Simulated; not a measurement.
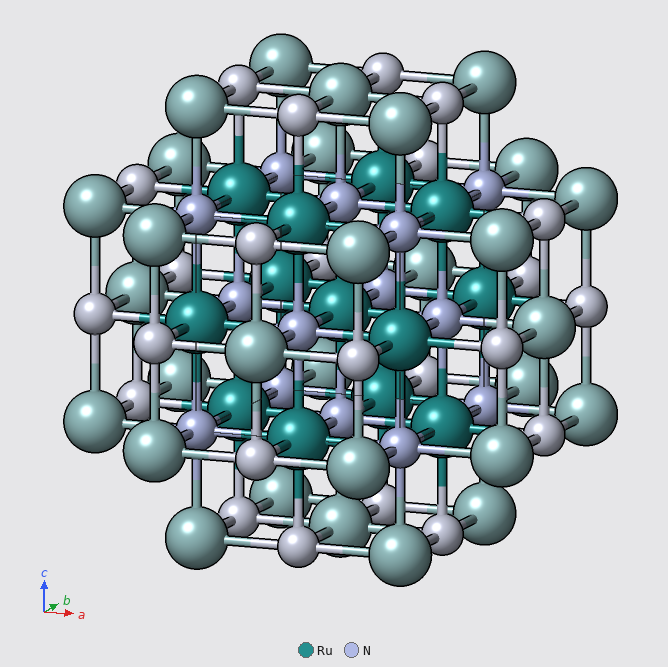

Structure drawing (ball-and-stick), viewed slightly off an axis. The lines enclose the conventional unit cell; boundary atoms appear with their images. Periodic images bonded to atoms of the box are shown as well, in fainter colours.

Cell dimensions are a = 4.125 Å, b = 4.125 Å, c = 4.125 Å, α = 90.00°, β = 90.00°, γ = 90.00°.

Bond cut-offs: N–Ru up to 2.60 Å (cut-off distances).

What is the formula unit?

Answer. RuN. The cell holds 4 Ru, 4 N, counting shared atoms by their share.

Determine the space group.

Answer. Fm-3m (No. 225), with Ru on 4b and N on 4a.

How many neighbours does N have, and of what kind?

Answer. Each N has six Ru in an octahedral arrangement at about 2.1 Å.

Describe the bonded network.

Answer. The bonds build a three-dimensional framework.

The cell started as a structure as deposited in the Crystallography Open Database, with elements exchanged, so it need not be a known form of the compound. The cell was then strained or its atoms displaced on purpose. It went into a calculation with the program.

At this level of theory the cell isn't at rest (compressed, at 52 GPa), so its distances can differ from those at equilibrium, the more so the softer the solid.

Cost: the PBE single point behind this (2 atoms in its input) took 20 s of wall time on one thread of AMD EPYC 7571, with a peak memory of 0.43 GiB. Command: `dft run input.yaml --threads 1 --pin off --max-ram 2560MiB --backend cpu --events-out ev --progress --plain --runs-dir out`. The host was shared, and the program was a development build.
